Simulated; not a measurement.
# LiSi$_{8}$O$_{16}$ (cell with a defect): what the fields show

```
CELL_PARAMETERS angstrom
5.02630 -5.02630 0.00000
-5.02630 -5.02630 0.00000
0.00000 0.00000 -7.37173
ATOMIC_POSITIONS crystal
Si 0.49943 0.49998 0.00556
Si 0.99225 0.50305 0.50196
Si 0.99817 0.99790 0.00348
Si 0.49977 0.01086 0.50406
Si 0.75089 0.25237 0.24970
Si 0.24192 0.25357 0.75713
Si 0.24767 0.75521 0.25562
Si 0.74556 0.75436 0.75218
O 0.91985 0.32521 0.38301
O 0.41037 0.32608 0.88957
O 0.40963 0.82210 0.40443
O 0.91230 0.81898 0.88984
O 0.82876 0.07753 0.13019
O 0.32520 0.09096 0.62476
O 0.33691 0.58415 0.13753
O 0.81849 0.58235 0.62336
O 0.68053 0.42701 0.12091
O 0.17235 0.43943 0.63485
O 0.17618 0.92826 0.12849
O 0.67149 0.93340 0.63189
O 0.57178 0.17410 0.36711
O 0.06491 0.16932 0.86992
O 0.07230 0.67312 0.37513
O 0.55616 0.66617 0.85554
Li 0.33806 0.66777 0.65975
```

Spin-polarised.

Method: DFT PBE, scalar-relativistic, plane waves, PAW.

The density is the valence pseudo-density of a PAW calculation; it isn't the true density close to the nuclei.

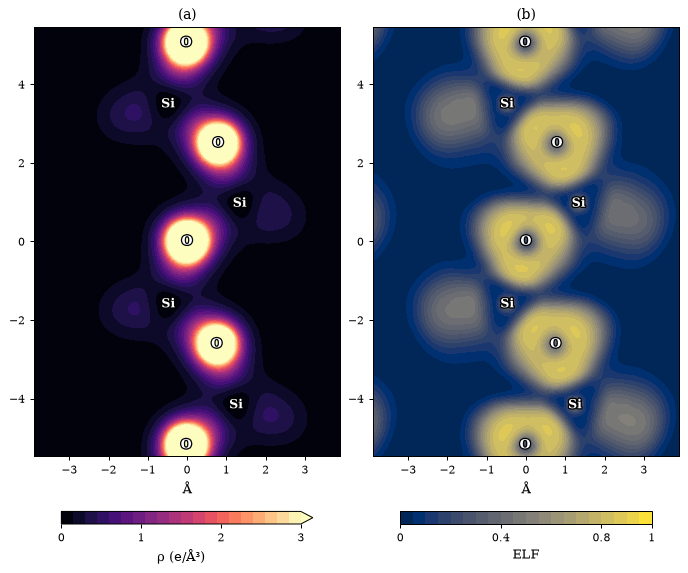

Figure 1. (a) valence charge density (pseudo); (b) electron localisation function on the (101̄) plane of the calculation cell.

### What does the map show?

The section cuts through Si and O sites.
Si–O (1.64 Å): the density is about 1.2 e/Å³ at the midpoint; the ELF peaks at about 0.85 between the atoms: a polar covalent bond.

Between the atoms the lowest density in this plane is 0.003 e/Å³.
The ELF also peaks beside O, away from the bonds: lone-pair regions.

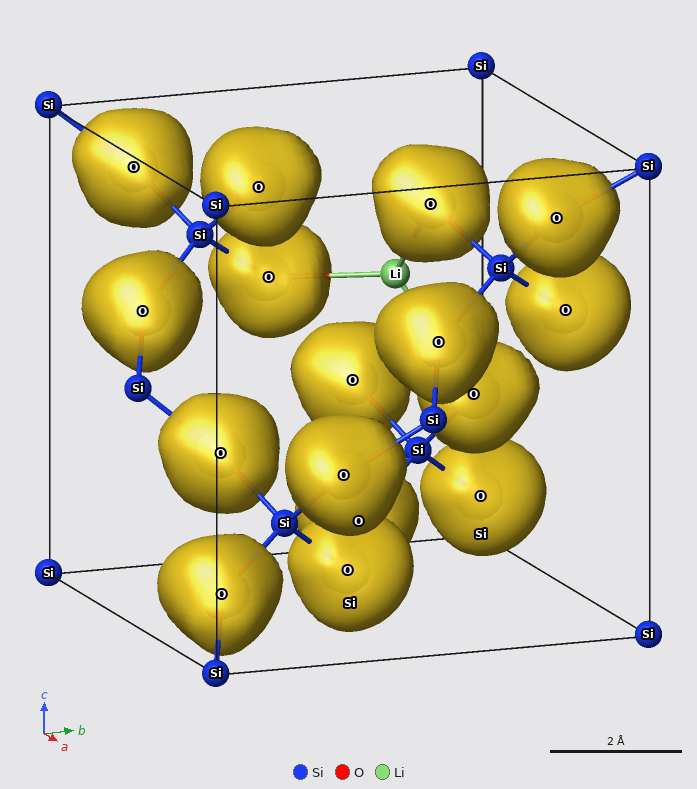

Figure 2. Isosurface of the electron localisation function at 0.7 (yellow), seen slightly off an axis. Core shells and regions of very low density are left out. Sticks mark near contacts.

### Describe the localisation domains.

The surface consists of 16 regions on O in which the atom's valence shell and bonds are merged, counted in one cell of 25 atoms. Regions shared between cells count once. Profiles from the grid: Si–O (1.62 Å): the ELF peaks at about 0.85 between the atoms (a short, strongly polar bond). Li–O (2.01 Å): the ELF peaks at about 0.85 in the valence shell of O, 0.6 Å from its nucleus, and falls to about 0 next to Li; a closed-shell, largely ionic contact.

Time and hardware: the PBE relaxation behind this (25 atoms in its input) took 79 s on 8 threads of Arm Neoverse V1, with a peak memory of 1.4 GiB. Command: `dft run input.yaml --threads 8 --pin off --max-ram 16384MiB --backend cpu --events-out ev --progress --plain --runs-dir out`. The host was shared, and the program was a development build.
